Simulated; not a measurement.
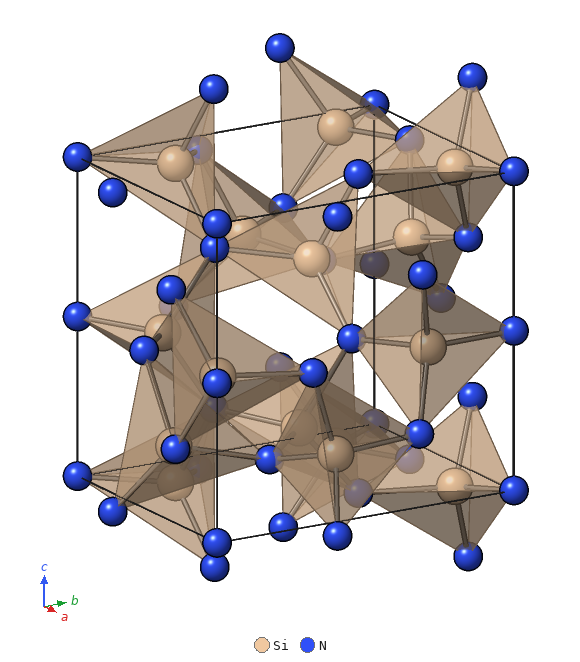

The figure gives a polyhedral picture of the atoms, viewed slightly off an axis. The wireframe shows the conventional unit cell. A few atoms beyond the faces are included. Cell: a = 7.781 Å, b = 7.781 Å, c = 5.641 Å, α = 90.00°, β = 90.00°, γ = 120.00°.

In words:

The solid is Si3N4. The space group is P31c (No. 159); the lattice is primitive hexagonal. Atoms per cell: 28 (12 Si, 16 N). The polyhedra are SiN4 tetrahedra; they share corners. About every Si there are four N in a distorted tetrahedral arrangement at about 1.7 to 1.8 Å. N is linked to three Si at about 1.7 to 1.8 Å. The bonds build a three-dimensional framework.

It goes back to a structure as deposited in the Crystallography Open Database. Earlier steps of the study may have refined or changed the cell and positions. It went into a calculation with the program.

At this level of theory the cell isn't at rest (force components up to 1.8 eV/Å), so its distances can differ from those at equilibrium, the more so the softer the solid.

Cost: the run behind this (28 atoms in its input) needed 37 s (wall time) on one thread of Intel Xeon Platinum 8375C (Ice Lake), with a peak memory of 0.71 GiB. The host was shared with other jobs. The program was a development build.
